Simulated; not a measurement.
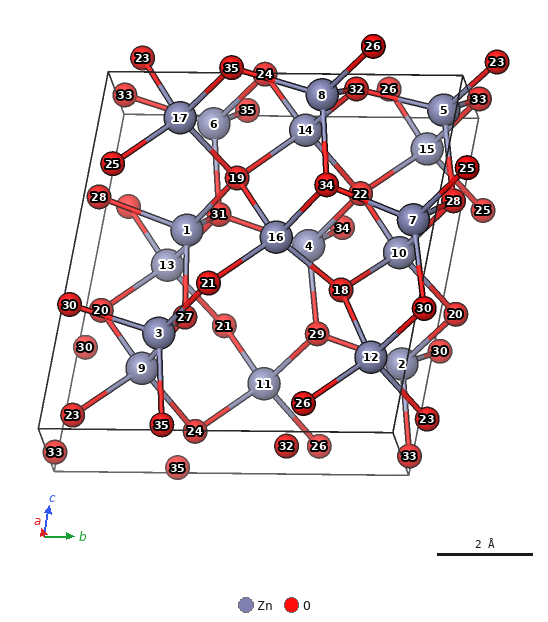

*The structure as given in the input (ball-and-stick view of the cell of the calculation, seen at an oblique angle; bonded neighbours outside the cell are drawn too; atoms are numbered from 1 in the order of the input). An atom can appear more than once, as a periodic image.*

**Run report: Zn17O18 (charge −2), single-point calculation (part 1 of 2)**

System: Zn17O18 (defect cell, 35 atoms in the cell, total charge −2).
Method: DFT, PBE, plane waves, PAW, spin-polarised.

The structure derives from a Materials Project entry. Some settings of this run were made unusual or wrong on purpose. Figures and captions count atoms from 1; the log counts them from 0 in places.

Input:
```yaml
crystal:
  lattice:
    - [-4.9190861691, -2.8400357239, 5.2932331742]
    - [4.9190861691, -2.8400357239, 5.2932331742]
    - [1.0e-10, 5.6800714478, 5.2932331742]
  atoms:
    - { symbol: Zn, position: [0.6115235307, 0.2824116071, 0.6054361515] }
    - { symbol: Zn, position: [0.2829287716, 0.9389074715, 0.2775810647] }
    - { symbol: Zn, position: [0.9393859742, 0.2823771943, 0.2776202399] }
    - { symbol: Zn, position: [0.2829041596, 0.6110781362, 0.6053398353] }
    - { symbol: Zn, position: [0.6115681433, 0.9388633438, 0.948960734] }
    - { symbol: Zn, position: [0.2772941101, 0.276780975, 0.9433348744] }
    - { symbol: Zn, position: [0.9367604615, 0.9362486516, 0.6028197525] }
    - { symbol: Zn, position: [0.939452576, 0.6110120036, 0.9489607403] }
    - { symbol: Zn, position: [0.5584213872, 0.2283220625, 0.2244615215] }
    - { symbol: Zn, position: [0.5570752284, 0.8892203095, 0.5558190125] }
    - { symbol: Zn, position: [0.2288149811, 0.5579229079, 0.2244275316] }
    - { symbol: Zn, position: [0.8896917786, 0.889203342, 0.2232162796] }
    - { symbol: Zn, position: [0.2205180791, 0.2200128253, 0.5537378967] }
    - { symbol: Zn, position: [0.5584429894, 0.5579295693, 0.894891786] }
    - { symbol: Zn, position: [0.2204991288, 0.8871327598, 0.8865504674] }
    - { symbol: Zn, position: [0.8897565225, 0.5565282922, 0.5558256321] }
    - { symbol: Zn, position: [0.8876423103, 0.2199864586, 0.8865605944] }
    - { symbol: O, position: [0.7597870989, 0.7592630818, 0.4258948883], spin: 0.5 }
    - { symbol: O, position: [0.7375888993, 0.4035656019, 0.737880562] }
    - { symbol: O, position: [0.4040906096, 0.0713250042, 0.4036509512] }
    - { symbol: O, position: [0.0718437455, 0.4035811028, 0.4036437431] }
    - { symbol: O, position: [0.4040659825, 0.7370734912, 0.7378806089] }
    - { symbol: O, position: [0.7376131865, 0.0713115096, 0.070140464] }
    - { symbol: O, position: [0.4025357469, 0.4020090793, 0.0685631291] }
    - { symbol: O, position: [0.0684204457, 0.0679137984, 0.7344649724] }
    - { symbol: O, position: [0.0718190558, 0.7371013353, 0.0701403947] }
    - { symbol: O, position: [0.6875309367, 0.3297737717, 0.3535893428], spin: 0.5 }
    - { symbol: O, position: [0.6792534974, 0.0211961298, 0.6877432666] }
    - { symbol: O, position: [0.3303781354, 0.687023007, 0.3534851108], spin: 0.5 }
    - { symbol: O, position: [0.0217218892, 0.0211610728, 0.3453059873] }
    - { symbol: O, position: [0.3467908693, 0.3463225133, 0.6818348376] }
    - { symbol: O, position: [0.6875792469, 0.6870122229, -0.0036740865], spin: 0.5 }
    - { symbol: O, position: [0.3468280817, 0.0152710221, 0.0128326813] }
    - { symbol: O, position: [0.0216976448, 0.6787315709, 0.6877420477] }
    - { symbol: O, position: [0.0157826441, 0.3462827161, 0.0128648942] }
  host:
    lattice:
      - [3.2793907794, 0.0, 0.0]
      - [-1.6396953897, 2.8400357239, 0.0]
      - [0.0, 0.0, 5.2932331742]
    atoms:
      - { symbol: Zn, position: [0.6666666667, 0.3333333333, 0.5006044116] }
      - { symbol: Zn, position: [0.3333333333, 0.6666666667, 0.0006044116] }
      - { symbol: O, position: [0.6666666667, 0.3333333333, 0.8797055884] }
      - { symbol: O, position: [0.3333333333, 0.6666666667, 0.3797055884] }
total_charge: -2
basis:
  ecutwfc: 420
  xc_grid: 2
kpoints:
  mp_grid: { grid: [2, 2, 2], shift: [0.5, 0.5, 0.5] }
hamiltonian:
  xc: pbe
scf:
  occupations: { method: methfessel_paxton, width: 2.0 }
  max_iter: 80
output:
  forces: true
  eigenvalues: true
magnetization:
  spin_polarized: true
```

Run on 4 threads of Intel Xeon @ 2.90GHz (Ice Lake), 32 GiB of memory available, shared host.

Run as:
```bash
dft run input.yaml --threads 4 --pin off --max-ram 10240MiB --backend cpu --events-out ev --progress --plain --runs-dir out
```

What the program printed:
```
band count auto-derived: 244 (N_el = 314.0; filled up to band 157; 193 by the electrons, moments and atoms)
Engine: dft, x86_64-unknown-linux-gnu
Pseudopotentials: kind: paw
Pseudopotential: Zn, paw, valence charge 12, recommended cutoff 420 eV (normal), Zn.paw
Pseudopotential: O, paw, valence charge 6, recommended cutoff 420 eV (normal), O.paw
Functional definition: PBE
  parameter kappa = 0.804
  parameter beta = 0.06672455060314922
  exchange = pbe_x(kappa = kappa, mu = beta*pi^2/3)
  correlation = pbe_c(beta = beta)
Crystal: 35 atoms, lattice volume = 443.691 Å³
Basis set: ecut = 420 eV, 8645 PW (Γ), exchange–correlation on 108×108×108 points (8 copies of the dense FFT grid, shifted against one another)
Bands: 244, of which v1, the nominal top of the filled ones, is band 157 counted from 1 (156 counted from 0)
Symmetry: 1 space group operations
Space group: P1 (ITA 1), of the structure as read, at distance tolerance 7.6e-5 Å
Magnetic group: BNS 1.1 (UNI 1), of the structure as read, at distance tolerance 7.6e-5 Å
k-points: 4 of 8 (time reversal used)
Non-local potential: Zn, projectors of the file, l = 0: 2, l = 1: 2, l = 2: 3, l = 3: 1
Non-local potential: O, projectors of the file, l = 0: 2, l = 1: 2, l = 2: 1
PAW form: soft (Blöchl's): semilocal exchange-correlation on the pseudo side does not see the compensation charge
PAW one-centre angular grid: Zn, 590 points (default); XC on 64 Gauss nodes
PAW one-centre angular grid: O, 110 points (default); XC on 64 Gauss nodes
Initial density: superposition of atomic densities (chi_scale 0.1, normalization cell, long waves kept (reshape's long-wave potential 0.18 eV rms))
Starting moments: Σ|m| = 2 μB on 4 of 35 sites
Initial wavefunctions: pseudopotential atomic-orbital guess
Functional: x = pbe(κ = 0.804, μ = 0.2195149727645171), c = pbe(β = 0.06672455060314922)
SCF iter   1: F=—  HF=-66626.775837 eV  |F-HF|=—  |Δ(HF+E_count)|=         —  Δρ=4.10e-2 (↑4.10e-2 ↓3.85e-2)  dr2=1.34e1  dr2_m=3.53e-1  M=0.584 μB ∫|m|=0.884 μB  β_m=0.30  ethr=3.10e-3  ⟨swp⟩=7.8  Hψ=8355  notcnv=0
preconditioner: auto → Resta (q_TF=auto, 2.576 Å⁻¹)  ε∞=4.3  [insulator: Δε(μ)=2.033 eV  Ē_g=17.222 eV  σ=2.000 eV  W_gap=0.72  n_scr=130 (ndim 8)  ℏωp=31.2 eV  f_vac=0.027  D(μ)=4.96/eV (n_scr^D=20)  ε∞_Penn≈4.3]
spin=Collinear: Resta preconditioning applied to the charge; magnetization (m = ρ↑ − ρ↓) channel mixes plain (no charge-response kernel on spin).
SCF iter   2: F=—  HF=-66624.013833 eV  |F-HF|=—  |Δ(HF+E_count)|=    2.76e0  S|Δr|=    0.00e0  Δρ=2.25e-2 (↑2.25e-2 ↓2.15e-2)  dr2=4.15e0  dr2_m=2.41e-1  M=0.456 μB ∫|m|=0.722 μB  β_m=0.30  ethr=3.10e-3  ⟨swp⟩=2.8  Hψ=3596  notcnv=0
SCF iter   3: F=—  HF=-66623.339775 eV  |F-HF|=—  |Δ(HF+E_count)|=   6.74e-1  S|Δr|=    0.00e0  Δρ=9.44e-3 (↑9.44e-3 ↓8.79e-3)  dr2=6.18e-1  dr2_m=1.56e-1  M=0.375 μB ∫|m|=0.606 μB  β_m=0.30  ethr=1.32e-3  ⟨swp⟩=2.5  Hψ=3140  notcnv=0
SCF iter   4: F=—  HF=-66623.196464 eV  |F-HF|=—  |Δ(HF+E_count)|=   1.43e-1  S|Δr|=    0.00e0  Δρ=5.56e-3 (↑5.27e-3 ↓5.56e-3)  dr2=5.30e-2  dr2_m=1.02e-1  M=0.301 μB ∫|m|=0.502 μB  β_m=0.30  ethr=1.97e-4  ⟨swp⟩=2.0  Hψ=2737  notcnv=0
SCF iter   5: F=—  HF=-66623.262597 eV  |F-HF|=—  |Δ(HF+E_count)|=   6.61e-2  S|Δr|=    0.00e0  Δρ=4.49e-3 (↑4.49e-3 ↓4.47e-3)  dr2=2.82e-2  dr2_m=6.61e-2  M=0.248 μB ∫|m|=0.421 μB  β_m=0.30  ethr=1.69e-5  ⟨swp⟩=2.8  Hψ=3223  notcnv=0
SCF iter   6: F=—  HF=-66623.302221 eV  |F-HF|=—  |Δ(HF+E_count)|=   3.96e-2  S|Δr|=    0.00e0  Δρ=3.33e-3 (↑3.33e-3 ↓3.25e-3)  dr2=1.35e-3  dr2_m=4.35e-2  M=0.205 μB ∫|m|=0.353 μB  β_m=0.30  ethr=8.97e-6  ⟨swp⟩=2.0  Hψ=2898  notcnv=0
SCF iter   7: F=—  HF=-66623.310750 eV  |F-HF|=—  |Δ(HF+E_count)|=   8.53e-3  S|Δr|=    0.00e0  Δρ=2.70e-3 (↑2.65e-3 ↓2.70e-3)  dr2=3.60e-4  dr2_m=2.89e-2  M=0.169 μB ∫|m|=0.296 μB  β_m=0.30  ethr=4.31e-7  ⟨swp⟩=2.0  Hψ=2930  notcnv=0
SCF iter   8: F=—  HF=-66623.318565 eV  |F-HF|=—  |Δ(HF+E_count)|=   7.82e-3  S|Δr|=    0.00e0  Δρ=2.20e-3 (↑2.20e-3 ↓2.17e-3)  dr2=1.25e-4  dr2_m=1.93e-2  M=0.140 μB ∫|m|=0.248 μB  β_m=0.30  ethr=1.15e-7  ⟨swp⟩=2.0  Hψ=3000  notcnv=0
Mixer restart at iter 8: flushing history
spin-set hold released at iteration 8 (site moments contracting): the magnetisation degrees of freedom join the quasi-Newton model from the next iteration; the mixer history was flushed
SCF iter   9: F=—  HF=-66623.322549 eV  |F-HF|=—  |Δ(HF+E_count)|=   3.98e-3  S|Δr|=    0.00e0  Δρ=1.81e-3 (↑1.78e-3 ↓1.81e-3)  dr2=8.91e-5  dr2_m=1.30e-2  M=0.116 μB ∫|m|=0.208 μB  β_m=0.48  ethr=3.99e-8  ⟨swp⟩=2.0  Hψ=3085  notcnv=0
SCF iter  10: F=—  HF=-66623.330567 eV  |F-HF|=—  |Δ(HF+E_count)|=   8.02e-3  S|Δr|=    0.00e0  Δρ=6.86e-4 (↑6.86e-4 ↓4.22e-4)  dr2=9.36e-4  dr2_m=1.13e-3  M=0.036 μB ∫|m|=0.069 μB  β_m=0.54  ethr=2.84e-8  ⟨swp⟩=3.0  Hψ=4057  notcnv=0
SCF iter  11: F=—  HF=-66623.331097 eV  |F-HF|=—  |Δ(HF+E_count)|=   5.30e-4  S|Δr|=    0.00e0  Δρ=1.42e-4 (↑1.42e-4 ↓1.42e-4)  dr2=5.99e-5  dr2_m=6.81e-5  M=0.004 μB ∫|m|=0.014 μB  β_m=0.73  ethr=2.84e-8  ⟨swp⟩=2.6  Hψ=3280  notcnv=0
SCF iter  12: F=—  HF=-66623.331456 eV  |F-HF|=—  |Δ(HF+E_count)|=   3.58e-4  S|Δr|=    0.00e0  Δρ=7.33e-5 (↑6.92e-5 ↓7.33e-5)  dr2=5.07e-5  dr2_m=1.05e-5  M=0.002 μB ∫|m|=0.006 μB  β_m=0.83  ethr=1.91e-8  ⟨swp⟩=2.0  Hψ=2830  notcnv=0
SCF iter  13: F=—  HF=-66623.331477 eV  |F-HF|=—  |Δ(HF+E_count)|=   2.10e-5  S|Δr|=    0.00e0  Δρ=8.43e-5 (↑8.43e-5 ↓7.65e-5)  dr2=1.25e-4  dr2_m=1.60e-6  M=0.001 μB ∫|m|=0.003 μB  β_m=0.65  ethr=1.61e-8  ⟨swp⟩=2.0  Hψ=2918  notcnv=0
SCF iter  14: F=—  HF=-66623.331461 eV  |F-HF|=—  |Δ(HF+E_count)|=   1.52e-5  S|Δr|=    0.00e0  Δρ=9.66e-6 (↑9.08e-6 ↓9.66e-6)  dr2=7.25e-7  dr2_m=1.04e-7  M=0.000 μB ∫|m|=0.001 μB  β_m=0.62  ethr=1.61e-8  ⟨swp⟩=2.0  Hψ=2803  notcnv=0
SCF iter  15: F=—  HF=-66623.331461 eV  |F-HF|=—  |Δ(HF+E_count)|=   2.08e-7  S|Δr|=    0.00e0  Δρ=3.58e-6 (↑3.58e-6 ↓3.48e-6)  dr2=4.73e-8  dr2_m=3.73e-8  M=0.000 μB ∫|m|=0.000 μB  β_m=0.66  ethr=3.18e-11  ⟨swp⟩=9.2  Hψ=10544  notcnv=0
SCF iter  16: F=—  HF=-66623.331461 eV  |F-HF|=—  |Δ(HF+E_count)|=   1.14e-8  S|Δr|=    0.00e0  Δρ=2.21e-6 (↑1.97e-6 ↓2.21e-6)  dr2=3.96e-8  dr2_m=8.84e-9  M=0.000 μB ∫|m|=0.000 μB  β_m=0.70  ethr=1.51e-11  ⟨swp⟩=4.0  Hψ=5174  notcnv=0
SCF iter  17: F=—  HF=-66623.331461 eV  |F-HF|=—  |Δ(HF+E_count)|=   5.11e-9  S|Δr|=    0.00e0  Δρ=1.38e-6 (↑1.38e-6 ↓1.32e-6)  dr2=2.54e-8  dr2_m=2.46e-9  M=0.000 μB ∫|m|=0.000 μB  β_m=0.71  ethr=1.26e-11  ⟨swp⟩=3.2  Hψ=4644  notcnv=0
SCF iter  18: F=—  HF=-66623.331461 eV  |F-HF|=—  |Δ(HF+E_count)|=   1.00e-9  S|Δr|=    0.00e0  Δρ=9.15e-7 (↑9.15e-7 ↓7.37e-7)  dr2=9.08e-9  dr2_m=6.90e-10  M=0.000 μB ∫|m|=0.000 μB  β_m=0.65  ethr=8.09e-12  ⟨swp⟩=2.0  Hψ=3240  notcnv=0
SCF iter  19: F=-66623.331461 eV  HF=-66623.331461 eV  |F-HF|=2.34e-9  |Δ(HF+E_count)|=  6.11e-10  S|Δr|=    0.00e0  Δρ=3.99e-7 (↑3.98e-7 ↓3.99e-7)  dr2=2.51e-9  dr2_m=1.49e-10  M=0.000 μB ∫|m|=0.000 μB  ethr=2.89e-12  ⟨swp⟩=2.0  Hψ=3240  notcnv=0
SCF 1 converged in 19 iterations: F = -66623.331461 eV  dr2 = 2.51e-9
  greatest PAW one-centre occupation: 0.990 electrons in one spin orbital (limit 2), on the Zn atom at site 6 (counted from 0), in its partial waves of l = 2
```

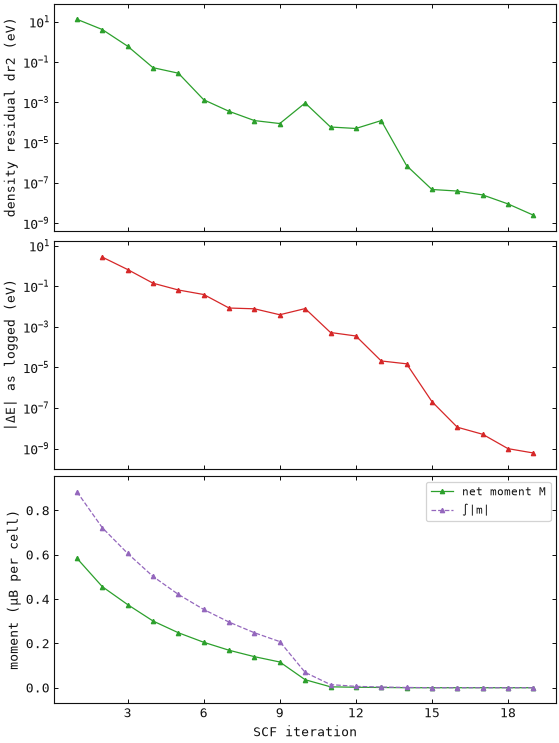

*Convergence of the self-consistent field: density residual dr2, size of the energy change and magnetic moment against the SCF iteration.*

The residual falls unevenly and jumps up by a factor of two or more 2 times on the way down. The net moment goes from 0.6 to 0.0 μB per cell, and ∫|m| falls to zero.

```
WARN: the starting moments were not kept: the SCF closed with an absolute magnetisation of 2.8e-5 μB, where they sum to 2 μB in size (4 sites). That is at most 0.1 of that sum. Measured as dr2_m measures the in/out step, that magnetisation stands 5.5e-11 eV from none, at or under the dr2_threshold of 1.0e-7 eV: it is no larger than a step whose dr2_m would equal this threshold. The system may hold no moment; this SCF shows only that its start led to no more than that. To try another start: raise the starting moments (crystal.atoms[].spin, magnetization.per_species, magnetization.initial_magnetization, or on a non-collinear deck that types none of these the spinor_matrix: blocks that start its atoms; where the total moment is fixed, keep their sum and leave initial_magnetization as it is; typed ones take the place of any that the run laid by itself, positive ones on a crystal's lanthanoids without a Hubbard term where scf.initial_density.shell_occupations: [] is typed) or, if the notice of its spin-set hold's release reads "site moments contracting" or "site moments show no strong build", lengthen the hold (scf.mixing.spin_hold: { on: { confirm: 4 } }). Each may lead to a state that holds a moment. A second SCF, from the converged charge density, with the starting moments and any scf.initial_density.shell_occupations laid on it anew, would have followed, and was not run: the deck does not ask for one (magnetization.retry_lost_moments is false, the default). To let it run, set magnetization.retry_lost_moments: true and run the deck again, where that key's refused combinations let it; where memory then withholds it, that run's warning says so.
this state was not tested for a lower state beside it, because cold or Methfessel-Paxton smearing, or corrected tetrahedra, fill the levels in a way that the test cannot read (fill_not_monotonic; see scf.lower_state_search)
SCF converged after 19 iterations
Magnetization: 0.0000 μB (157.0000 up, 157.0000 down)
Absolute magnetization: 0.0000 μB (∫|ρ↑−ρ↓|, with the PAW one-centre terms)
Spin contamination: 0.0000 ħ² per cell (⟨S²⟩ above its minimum at these occupations)
Per-site moments (μB) at R_I (Å): [(1.499145897108131e-7, 0.7884985716654789), (1.4958740163506774e-7, 0.7885765367193377), (1.4977789066936877e-7, 0.7885108401355804), (1.4963874720327916e-7, 0.7885115143358428), (1.4993400346679703e-7, 0.7885135488206717), (1.3741509354703566e-8, 0.8203210522312537), (1.0618157847314124e-7, 0.8248543030077901), (1.4993747353938674e-7, 0.7885742266122696), (8.781659356115042e-8, 0.7880370307598651), (5.37005955422927e-8, 0.789347287841097), (8.754127997392982e-8, 0.788077052081527), (5.3656854636591657e-8, 0.789227127489726), (2.400111431189478e-8, 0.819671597560852), (8.788360632545561e-8, 0.7879602193561068), (2.4040490659084575e-8, 0.8195989056394647), (5.365713070022353e-8, 0.7894206618825476), (2.403917065095445e-8, 0.8195742540129921), (-3.9518291013184554e-7, 0.789227127489726), (4.730953707655197e-7, 0.8196256724308992), (4.730614487656951e-7, 0.8196892942848808), (4.72859674895274e-7, 0.819671597560852), (4.7272281694530784e-7, 0.8195989056394647), (4.7312397308136975e-7, 0.8195742540129921), (3.8651204650051515e-7, 0.8203210522312537), (1.0354957429283358e-7, 0.8251048324054204), (4.7322940231905053e-7, 0.8196031801659047), (1.19792625443446e-6, 0.7880370307598651), (2.2039904613467185e-6, 0.8248543030077901), (1.1963898912480212e-6, 0.788077052081527), (2.202470641399544e-6, 0.8248333920229111), (2.2234865081437334e-7, 0.8203863673892416), (1.2014781631648044e-6, 0.7879602193561068), (2.22668941902187e-7, 0.8204128072596926), (2.2029644253805053e-6, 0.8248605730725046), (2.2252117699434247e-7, 0.8204172275498784)]
Free energy (F): -66623.331461 eV
Harris-Foulkes:  -66623.331461 eV  (|F-HF|=2.34e-9)
Internal energy: -66630.261306 eV  (E = F + TS)
E sigma→0 (E₀):  -66625.063922 eV
Entropy (-TS):   6.929845 eV (197.996 meV/atom)
Fermi energy:    6.960164 eV
Step filling:    the computed levels leave a gap of 2.0221 eV = 1.0 smearing widths at the electron count; against every level under it full and every level over it empty, smearing changes F+E_penalty+E_count by +3417.724 meV and its σ→0 estimate by +1685.263 meV
--- Per-component energies (eV) ---
  E_band       = 276.566254
  E_kinetic    = 5382.125079
  E_local      = -36377.020311  (includes V_loc(G=0)·N_el)
  E_nonlocal   = 11412.008276
  E_hartree    = 14980.139827
  E_xc         = -3655.075063
  E_vxc        = -2572.568382  (∫ρ·V_xc dr)
  E_paw        = -34002.326710  (= ΣΔE_a)
  E_vpaw       = -7528.294958  (= ΣTr[D̂ρ^β])
  E_aug_tail   = 0.037749  (compensation charges beyond the density's cutoff)
  E_ewald      = -24370.150153
  E_smearing   = 6.929845  (= −TS)
  E_closure    = 0.000000  (closes the sum)
  E_deformation_potential = -26.091751  (in the stress; not in F)
  Σ components = -66623.331461   (vs F -66623.331461, Δ=0.00e0)
```

Time and hardware: the run behind this (35 atoms in its input) took 46 s on 4 threads of Intel Xeon Platinum 8375C (Ice Lake). The machine was shared, and the program was a development build.
